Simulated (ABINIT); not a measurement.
## Geometry relaxation, with input and output: GaN (part 4 of 4)

GaN (P6₃mc, 4 atoms in the cell); Kohn-Sham DFT of a periodic cell, LDA, PseudoDojo NC SR LDA v0.4.1 standard, no spin polarisation (ABINIT 10.8.3); cutoff 1142.88 eV, 8×8×4 k-mesh, fermi-dirac of 0.05 eV. The structure derives from an entry of the Crystallography Open Database.

Geometry of the input (Å; fractional positions):
```
3.1800  0.0000  0.0000
-1.5900  2.7540  0.0000
0.0000  0.0000  5.1660
Ga 0.6667  0.3333  0.5000
Ga 0.3333  0.6667  0.0000
N  0.6667  0.3333  0.8750
N  0.3333  0.6667  0.3750
```

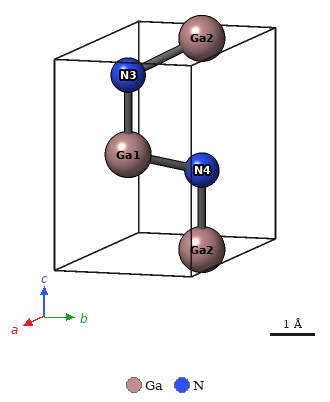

Figure 1. The geometry at step 4 of the log (ball-and-stick view of the cell of the calculation, seen at an oblique angle; atoms are numbered from 1 in the order of the input).

**Log, continued**
```
--- !ResultsGS
iteration_state: {dtset: 1, itime: 8, icycle: 1, }
comment   : Summary of ground state results
lattice_vectors:
- [  5.9532303,   0.0000000,   0.0000000, ]
- [ -2.9766151,   5.1556487,   0.0000000, ]
- [  0.0000000,   0.0000000,   9.7052504, ]
lattice_lengths: [   5.95323,    5.95323,    9.70525, ]
lattice_angles: [ 90.000,  90.000, 120.000, ] # degrees, (23, 13, 12)
lattice_volume:   2.9788096E+02
convergence: {deltae:  9.379E-13, res2:  8.929E-13, residm:  7.279E-12, diffor: null, }
etotal    :  -1.73550012E+02
entropy   :   0.00000000E+00
fermie    :   2.38598380E-01
cartesian_stress_tensor: # hartree/bohr^3
- [ -1.80341756E-07,   0.00000000E+00,   0.00000000E+00, ]
- [  0.00000000E+00,  -1.80342628E-07,   0.00000000E+00, ]
- [  0.00000000E+00,   0.00000000E+00,   4.18255308E-07, ]
pressure_GPa:  -5.6460E-04
xred      :
- [  6.6667E-01,   3.3333E-01,   4.9929E-01, Ga]
- [  3.3333E-01,   6.6667E-01,  -7.0892E-04, Ga]
- [  6.6667E-01,   3.3333E-01,   8.7571E-01,  N]
- [  3.3333E-01,   6.6667E-01,   3.7571E-01,  N]
cartesian_forces: # hartree/bohr
- [  3.61839888E-28,   2.08908356E-28,   1.71259419E-05, ]
- [ -3.61839888E-28,  -2.08908356E-28,   1.71259419E-05, ]
- [ -0.00000000E+00,  -0.00000000E+00,  -1.71259419E-05, ]
- [ -0.00000000E+00,  -0.00000000E+00,  -1.71259419E-05, ]
force_length_stats: {min:   1.71259419E-05, max:   1.71259419E-05, mean:   1.71259419E-05, }
...

 Integrated electronic density in atomic spheres:
 ------------------------------------------------
 Atom  Sphere_radius  Integrated_density
    1        2.00000         10.94473679
    2        2.00000         10.94473679
    3        2.00000          5.27059826
    4        2.00000          5.27059826

---OUTPUT-----------------------------------------------------------------------

 Cartesian coordinates (xcart) [bohr]
  2.97661514508621E+00  1.71854955532032E+00  4.84574496944113E+00
 -5.54246098834151E-16  3.43709911064064E+00 -6.88022966181636E-03
  2.97661514508621E+00  1.71854955532032E+00  8.49897432809197E+00
 -5.54246098834151E-16  3.43709911064064E+00  3.64634912898902E+00
 Reduced coordinates (xred)
  6.66666666666667E-01  3.33333333333333E-01  4.99291081695008E-01
  3.33333333333333E-01  6.66666666666667E-01 -7.08918304991723E-04
  6.66666666666667E-01  3.33333333333333E-01  8.75708918304992E-01
  3.33333333333333E-01  6.66666666666667E-01  3.75708918304992E-01
 Cartesian forces (fcart) [Ha/bohr]; max,rms= 1.71259E-05 9.88767E-06 (free atoms)
  3.61839887511075E-28  2.08908356454309E-28  1.71259419092496E-05
 -3.61839887511075E-28 -2.08908356454309E-28  1.71259419092496E-05
 -0.00000000000000E+00 -0.00000000000000E+00 -1.71259419092496E-05
 -0.00000000000000E+00 -0.00000000000000E+00 -1.71259419092496E-05
 Gradient of E wrt nuclear positions in reduced coordinates (gred)
 -2.15411617852351E-27  1.34165339029105E-43 -1.66211554534395E-04
  2.15411617852351E-27 -1.34165339029105E-43 -1.66211554534395E-04
  0.00000000000000E+00  0.00000000000000E+00  1.66211554534395E-04
  0.00000000000000E+00  0.00000000000000E+00  1.66211554534395E-04
 Scale of Primitive Cell (acell) [bohr]
  5.95323029017242E+00  5.95323029025265E+00  9.70525039820589E+00
 Real space primitive translations (rprimd) [bohr]
  5.95323029017242E+00  0.00000000000000E+00  0.00000000000000E+00
 -2.97661514508621E+00  5.15564866596096E+00  0.00000000000000E+00
  0.00000000000000E+00  0.00000000000000E+00  9.70525039820589E+00
 Unitary Cell Volume (ucvol) [Bohr^3]=  2.97880958127761E+02
 Angles (23,13,12)= [degrees]
  9.00000000000000E+01  9.00000000000000E+01  1.19999999999554E+02
 Lengths [Bohr]
  5.95323029017242E+00  5.95323029025265E+00  9.70525039820589E+00
 Stress tensor in cartesian coordinates (strten) [Ha/bohr^3]
 -1.80341755858654E-07  0.00000000000000E+00  0.00000000000000E+00
  0.00000000000000E+00 -1.80342627522506E-07  0.00000000000000E+00
  0.00000000000000E+00  0.00000000000000E+00  4.18255308384102E-07
 Total energy (etotal) [Ha]= -1.73550012254653E+02

 Difference of energy with previous step (new-old):
           Absolute (Ha)=-3.11251E-08
           Relative     =-1.79344E-10

--- Iteration: ( 9/50) Internal Cycle: (1/1)
--------------------------------------------------------------------------------

---SELF-CONSISTENT-FIELD CONVERGENCE--------------------------------------------

--- !BeginCycle
iteration_state: {dtset: 1, itime: 9, icycle: 1, }
solver: {iscf: 7, nstep: 80, nline: 4, wfoptalg: 0, }
tolerances: {tolvrs: 1.00E-12, }
...

     iter   Etot(hartree)      deltaE(h)  residm     vres2
 ETOT  1  -173.55001224625    -1.736E+02 1.081E-08 1.053E-04
 ETOT  2  -173.55001225763    -1.137E-08 2.897E-10 3.394E-06
 ETOT  3  -173.55001225832    -6.921E-10 4.289E-11 4.198E-07
 ETOT  4  -173.55001225838    -6.159E-11 2.181E-11 6.055E-08
 ETOT  5  -173.55001225839    -1.108E-11 7.879E-12 5.990E-09
 ETOT  6  -173.55001225839    -4.547E-13 4.130E-12 9.689E-11
 ETOT  7  -173.55001225839    -9.379E-13 1.608E-12 3.385E-12
 ETOT  8  -173.55001225839     3.212E-12 8.750E-13 1.769E-13

 At SCF step    8       vres2   =  1.77E-13 < tolvrs=  1.00E-12 =>converged.

 Cartesian components of stress tensor (hartree/bohr^3)
  sigma(1 1)= -4.11280503E-08  sigma(3 2)=  0.00000000E+00
  sigma(2 2)= -4.11289220E-08  sigma(3 1)=  0.00000000E+00
  sigma(3 3)=  7.98743800E-09  sigma(2 1)=  0.00000000E+00

--- !ResultsGS
iteration_state: {dtset: 1, itime: 9, icycle: 1, }
comment   : Summary of ground state results
lattice_vectors:
- [  5.9532772,   0.0000000,   0.0000000, ]
- [ -2.9766386,   5.1556893,   0.0000000, ]
- [  0.0000000,   0.0000000,   9.7050327, ]
lattice_lengths: [   5.95328,    5.95328,    9.70503, ]
lattice_angles: [ 90.000,  90.000, 120.000, ] # degrees, (23, 13, 12)
lattice_volume:   2.9787897E+02
convergence: {deltae:  3.212E-12, res2:  1.769E-13, residm:  8.750E-13, diffor: null, }
etotal    :  -1.73550012E+02
entropy   :   0.00000000E+00
fermie    :   2.38594951E-01
cartesian_stress_tensor: # hartree/bohr^3
- [ -4.11280503E-08,   0.00000000E+00,   0.00000000E+00, ]
- [  0.00000000E+00,  -4.11289220E-08,   0.00000000E+00, ]
- [  0.00000000E+00,   0.00000000E+00,   7.98743800E-09, ]
pressure_GPa:   7.2836E-04
xred      :
- [  6.6667E-01,   3.3333E-01,   4.9929E-01, Ga]
- [  3.3333E-01,   6.6667E-01,  -7.0582E-04, Ga]
- [  6.6667E-01,   3.3333E-01,   8.7571E-01,  N]
- [  3.3333E-01,   6.6667E-01,   3.7571E-01,  N]
cartesian_forces: # hartree/bohr
- [ -3.61837039E-28,  -2.08906712E-28,   3.03321054E-06, ]
- [  3.61837039E-28,   2.08906712E-28,   3.03321054E-06, ]
- [  7.23674078E-28,   4.17813424E-28,  -3.03321054E-06, ]
- [ -7.23674078E-28,  -4.17813424E-28,  -3.03321054E-06, ]
force_length_stats: {min:   3.03321054E-06, max:   3.03321054E-06, mean:   3.03321054E-06, }
...

 Integrated electronic density in atomic spheres:
 ------------------------------------------------
 Atom  Sphere_radius  Integrated_density
    1        2.00000         10.94473067
    2        2.00000         10.94473067
    3        2.00000          5.27059573
    4        2.00000          5.27059573

---OUTPUT-----------------------------------------------------------------------

 Cartesian coordinates (xcart) [bohr]
  2.97663857898428E+00  1.71856308488768E+00  4.84566638261631E+00
 -3.61428879041849E-17  3.43712616977537E+00 -6.84996565454120E-03
  2.97663857898428E+00  1.71856308488768E+00  8.49875357512852E+00
 -3.61428879041849E-17  3.43712616977537E+00  3.64623722685768E+00
 Reduced coordinates (xred)
  6.66666666666667E-01  3.33333333333333E-01  4.99294184175497E-01
  3.33333333333333E-01  6.66666666666667E-01 -7.05815824503314E-04
  6.66666666666667E-01  3.33333333333333E-01  8.75705815824503E-01
  3.33333333333333E-01  6.66666666666667E-01  3.75705815824503E-01
 Cartesian forces (fcart) [Ha/bohr]; max,rms= 3.03321E-06 1.75122E-06 (free atoms)
 -3.61837038888772E-28 -2.08906711801456E-28  3.03321053971804E-06
  3.61837038888772E-28  2.08906711801456E-28  3.03321053971804E-06
  7.23674077777543E-28  4.17813423602911E-28 -3.03321053971804E-06
 -7.23674077777543E-28 -4.17813423602911E-28 -3.03321053971804E-06
 Gradient of E wrt nuclear positions in reduced coordinates (gred)
  2.15411617852351E-27 -8.17130153382837E-44 -2.94374074634585E-05
 -2.15411617852351E-27  8.17130153382837E-44 -2.94374074634585E-05
 -4.30823235704702E-27  1.63426030676567E-43  2.94374074634585E-05
  4.30823235704702E-27 -1.63426030676567E-43  2.94374074634585E-05
 Scale of Primitive Cell (acell) [bohr]
  5.95327715796857E+00  5.95327715804880E+00  9.70503269654170E+00
 Real space primitive translations (rprimd) [bohr]
  5.95327715796857E+00  0.00000000000000E+00  0.00000000000000E+00
 -2.97663857898428E+00  5.15568925466305E+00  0.00000000000000E+00
  0.00000000000000E+00  0.00000000000000E+00  9.70503269654170E+00
 Unitary Cell Volume (ucvol) [Bohr^3]=  2.97878966410084E+02
 Angles (23,13,12)= [degrees]
  9.00000000000000E+01  9.00000000000000E+01  1.19999999999554E+02
 Lengths [Bohr]
  5.95327715796857E+00  5.95327715804880E+00  9.70503269654170E+00
 Stress tensor in cartesian coordinates (strten) [Ha/bohr^3]
 -4.11280503022360E-08  0.00000000000000E+00  0.00000000000000E+00
  0.00000000000000E+00 -4.11289219626187E-08  0.00000000000000E+00
  0.00000000000000E+00  0.00000000000000E+00  7.98743799920731E-09
 Total energy (etotal) [Ha]= -1.73550012258389E+02

 Difference of energy with previous step (new-old):
           Absolute (Ha)=-3.73649E-09
           Relative     =-2.15298E-11

 At Broyd/MD step   9, gradients are converged :
  max grad (force/stress) = 4.1129E-06 < tolmxf= 2.0000E-05 ha/bohr (free atoms)

================================================================================

 ----iterations are completed or convergence reached----

 Mean square residual over all n,k,spin=   20.170E-16; max=  87.504E-14
 reduced coordinates (array xred) for    4 atoms
       0.666666666667      0.333333333333      0.499294184175
       0.333333333333      0.666666666667     -0.000705815825
       0.666666666667      0.333333333333      0.875705815825
       0.333333333333      0.666666666667      0.375705815825
 rms dE/dt=  1.6996E-05; max dE/dt=  2.9509E-05; dE/dt below (all hartree)
    1       0.000000000000      0.000000000000     -0.000029365386
    2      -0.000000000000      0.000000000000     -0.000029365386
    3      -0.000000000000      0.000000000000      0.000029509429
    4       0.000000000000      0.000000000000      0.000029509429

 cartesian coordinates (angstrom) at end:
    1      1.57516930002456     0.90942441940476     2.56421621957973
    2     -0.00000000000000     1.81884883880951    -0.00362484571739
    3      1.57516930002456     0.90942441940476     4.49734670998736
    4     -0.00000000000000     1.81884883880951     1.92950564469024

 cartesian forces (hartree/bohr) at end:
    1     -0.00000000000000    -0.00000000000000     0.00000303321054
    2      0.00000000000000     0.00000000000000     0.00000303321054
    3      0.00000000000000     0.00000000000000    -0.00000303321054
    4     -0.00000000000000    -0.00000000000000    -0.00000303321054
 frms,max,avg= 1.7512249E-06 3.0332105E-06   0.000E+00  0.000E+00 -7.421E-09 h/b

 cartesian forces (eV/Angstrom) at end:
    1     -0.00000000000000    -0.00000000000000     0.00015597395715
    2      0.00000000000000     0.00000000000000     0.00015597395715
    3      0.00000000000000     0.00000000000000    -0.00015597395715
    4     -0.00000000000000    -0.00000000000000    -0.00015597395715
 frms,max,avg= 9.0051606E-05 1.5597396E-04   0.000E+00  0.000E+00 -3.816E-07 e/A
 length scales=  5.953277157969  5.953277158049  9.705032696542 bohr
              =  3.150338600049  3.150338600092  5.135682130594 angstroms
 Fermi (or HOMO) energy (hartree) =   0.23859   Average Vxc (hartree)=  -0.45556
 Eigenvalues (hartree) for nkpt=  30  k points:
 kpt#   1, nband= 22, wtk=  0.00391, kpt=  0.0000  0.0000  0.0000 (reduced coord)
  -0.39540   -0.36099   -0.30533   -0.30488   -0.30488   -0.30249   -0.30249   -0.29477
  -0.29477   -0.29080   -0.29080   -0.23896   -0.07292    0.15771    0.15771    0.19561
   0.19753    0.19753    0.27769    0.35980    0.53704    0.56333
      occupation numbers for kpt#   1
   2.00000    2.00000    2.00000    2.00000    2.00000    2.00000    2.00000    2.00000
   2.00000    2.00000    2.00000    2.00000    2.00000    2.00000    2.00000    2.00000
   2.00000    2.00000    0.00000    0.00000    0.00000    0.00000
 prteigrs : prtvol=0 or 1, do not print more k-points.

--- !EnergyTerms
iteration_state     : {dtset: 1, itime: 9, icycle: 1, }
comment             : Components of total free energy in Hartree
kinetic             :  1.40032474269650E+02
hartree             :  4.29735440742810E+01
xc                  : -4.73792729107108E+01
Ewald energy        : -1.17969881884329E+02
psp_core            :  7.22506705149214E+00
local_psp           : -1.19757873431370E+02
non_local_psp       : -7.86740694274021E+01
internal            : -1.73550012258389E+02
'-kT*entropy'       : -3.78267522329909E-13
total_energy        : -1.73550012258389E+02
total_energy_eV     : -4.72253641655777E+03
band_energy         : -6.27563798790038E+00
...

 rms coord change=  4.0750E-04   atom, delta coord (reduced):
     1        0.000000000000      0.000000000000     -0.000705815825
     2        0.000000000000      0.000000000000     -0.000705815825
     3        0.000000000000      0.000000000000      0.000705815825
     4        0.000000000000      0.000000000000      0.000705815825

 Cartesian components of stress tensor (hartree/bohr^3)
  sigma(1 1)= -4.11280503E-08  sigma(3 2)=  0.00000000E+00
  sigma(2 2)= -4.11289220E-08  sigma(3 1)=  0.00000000E+00
  sigma(3 3)=  7.98743800E-09  sigma(2 1)=  0.00000000E+00

-Cartesian components of stress tensor (GPa)         [Pressure=  7.2836E-04 GPa]
- sigma(1 1)= -1.21002902E-03  sigma(3 2)=  0.00000000E+00
- sigma(2 2)= -1.21005466E-03  sigma(3 1)=  0.00000000E+00
- sigma(3 3)=  2.34998539E-04  sigma(2 1)=  0.00000000E+00

== END DATASET(S) ==============================================================
================================================================================

 -outvars: echo values of variables after computation  --------
            acell      5.9532771580E+00  5.9532771580E+00  9.7050326965E+00 Bohr
           etotal     -1.7355001226E+02
            fcart     -3.6183703889E-28 -2.0890671180E-28  3.0332105397E-06
                       3.6183703889E-28  2.0890671180E-28  3.0332105397E-06
                       7.2367407778E-28  4.1781342360E-28 -3.0332105397E-06
                      -7.2367407778E-28 -4.1781342360E-28 -3.0332105397E-06
            rprim      1.0000000000E+00  0.0000000000E+00  0.0000000000E+00
                      -4.9999999999E-01  8.6602540379E-01  0.0000000000E+00
                       0.0000000000E+00  0.0000000000E+00  1.0000000000E+00
           strten     -4.1128050302E-08 -4.1128921963E-08  7.9874379992E-09
                       0.0000000000E+00  0.0000000000E+00  0.0000000000E+00
           xangst      1.5751693000E+00  9.0942441940E-01  2.5642162196E+00
                      -1.9125992602E-17  1.8188488388E+00 -3.6248457174E-03
                       1.5751693000E+00  9.0942441940E-01  4.4973467100E+00
                      -1.9125992602E-17  1.8188488388E+00  1.9295056447E+00
             xred      6.6666666667E-01  3.3333333333E-01  4.9929418418E-01
                       3.3333333333E-01  6.6666666667E-01 -7.0581582450E-04
                       6.6666666667E-01  3.3333333333E-01  8.7570581582E-01
                       3.3333333333E-01  6.6666666667E-01  3.7570581582E-01
 Calculation completed.
```

**Trajectory as extended XYZ (Å, eV, eV/Å), 9 frames, from step=0 to step=8**
```
4
Lattice="3.1800 0.0000 0.0000 -1.5900 2.7540 0.0000 0.0000 0.0000 5.1660" Properties=species:S:1:pos:R:3:forces:R:3 step=0 energy=-4722.51815
Ga    1.5900    0.9180    2.5830    0.0000   0.0000  -0.1254
Ga    0.0000    1.8360    0.0000    0.0000   0.0000  -0.1254
N     1.5900    0.9180    4.5202    0.0000   0.0000   0.1254
N     0.0000    1.8360    1.9372    0.0000   0.0000   0.1254
4
Lattice="3.1624 0.0000 0.0000 -1.5812 2.7387 0.0000 0.0000 0.0000 5.1484" Properties=species:S:1:pos:R:3:forces:R:3 step=1 energy=-4722.53309
Ga    1.5812    0.9129    2.5729    0.0000   0.0000  -0.0738
Ga    0.0000    1.8258   -0.0013    0.0000   0.0000  -0.0738
N     1.5812    0.9129    4.5062    0.0000   0.0000   0.0738
N     0.0000    1.8258    1.9319    0.0000   0.0000   0.0738
4
Lattice="3.1491 0.0000 0.0000 -1.5746 2.7272 0.0000 0.0000 0.0000 5.1365" Properties=species:S:1:pos:R:3:forces:R:3 step=2 energy=-4722.53637
Ga    1.5746    0.9091    2.5657    0.0000   0.0000  -0.0194
Ga    0.0000    1.8181   -0.0026    0.0000   0.0000  -0.0194
N     1.5746    0.9091    4.4971    0.0000   0.0000   0.0194
N     0.0000    1.8181    1.9288    0.0000   0.0000   0.0194
4
Lattice="3.1496 0.0000 0.0000 -1.5748 2.7277 0.0000 0.0000 0.0000 5.1373" Properties=species:S:1:pos:R:3:forces:R:3 step=3 energy=-4722.53639
Ga    1.5748    0.9092    2.5659    0.0000   0.0000  -0.0152
Ga    0.0000    1.8184   -0.0028    0.0000   0.0000  -0.0152
N     1.5748    0.9092    4.4979    0.0000   0.0000   0.0152
N     0.0000    1.8184    1.9293    0.0000   0.0000   0.0152
4
Lattice="3.1500 0.0000 0.0000 -1.5750 2.7280 0.0000 0.0000 0.0000 5.1377" Properties=species:S:1:pos:R:3:forces:R:3 step=4 energy=-4722.53641
Ga    1.5750    0.9093    2.5657    0.0000   0.0000  -0.0064
Ga    0.0000    1.8186   -0.0031    0.0000   0.0000  -0.0064
N     1.5750    0.9093    4.4986    0.0000   0.0000   0.0064
N     0.0000    1.8186    1.9298    0.0000   0.0000   0.0064
4
Lattice="3.1501 0.0000 0.0000 -1.5751 2.7281 0.0000 0.0000 0.0000 5.1372" Properties=species:S:1:pos:R:3:forces:R:3 step=5 energy=-4722.53641
Ga    1.5751    0.9094    2.5652    0.0000   0.0000  -0.0013
Ga    0.0000    1.8187   -0.0034    0.0000   0.0000  -0.0013
N     1.5751    0.9094    4.4985    0.0000   0.0000   0.0013
N     0.0000    1.8187    1.9299    0.0000   0.0000   0.0013
4
Lattice="3.1502 0.0000 0.0000 -1.5751 2.7282 0.0000 0.0000 0.0000 5.1363" Properties=species:S:1:pos:R:3:forces:R:3 step=6 energy=-4722.53642
Ga    1.5751    0.9094    2.5646    0.0000   0.0000   0.0014
Ga    0.0000    1.8188   -0.0036    0.0000   0.0000   0.0014
N     1.5751    0.9094    4.4979    0.0000   0.0000  -0.0014
N     0.0000    1.8188    1.9297    0.0000   0.0000  -0.0014
4
Lattice="3.1503 0.0000 0.0000 -1.5752 2.7283 0.0000 0.0000 0.0000 5.1358" Properties=species:S:1:pos:R:3:forces:R:3 step=7 energy=-4722.53642
Ga    1.5752    0.9094    2.5643    0.0000   0.0000   0.0009
Ga    0.0000    1.8188   -0.0036    0.0000   0.0000   0.0009
N     1.5752    0.9094    4.4975    0.0000   0.0000  -0.0009
N     0.0000    1.8188    1.9296    0.0000   0.0000  -0.0009
4
Lattice="3.1503 0.0000 0.0000 -1.5752 2.7283 0.0000 0.0000 0.0000 5.1357" Properties=species:S:1:pos:R:3:forces:R:3 step=8 energy=-4722.53642
Ga    1.5752    0.9094    2.5642    0.0000   0.0000   0.0002
Ga    0.0000    1.8188   -0.0036    0.0000   0.0000   0.0002
N     1.5752    0.9094    4.4973    0.0000   0.0000  -0.0002
N     0.0000    1.8188    1.9295    0.0000   0.0000  -0.0002
```

**Key numbers**

```csv
quantity,value
outcome,converged
space group (tolerance 0.01 Å),P6₃mc (186)
electrons treated,36
free energy,−4722.5364 eV
Fermi energy,6.492 eV
gap on the k-point mesh,2.18 eV
pressure,0.00 GPa
final volume,44.14 Å³
largest force (length of the vector) at the end,under 0.001 eV/Å
final cell,"a = 3.150 Å, b = 3.150 Å, c = 5.136 Å, α = 90.00°, β = 90.00°, γ = 120.00°"
hardware,"4 threads of Intel Xeon @ 2.90GHz (Ice Lake), 16 GiB of memory available, shared host"
wall time,4.5 min (CPU time 18 min)
peak memory,0.36 GiB
```
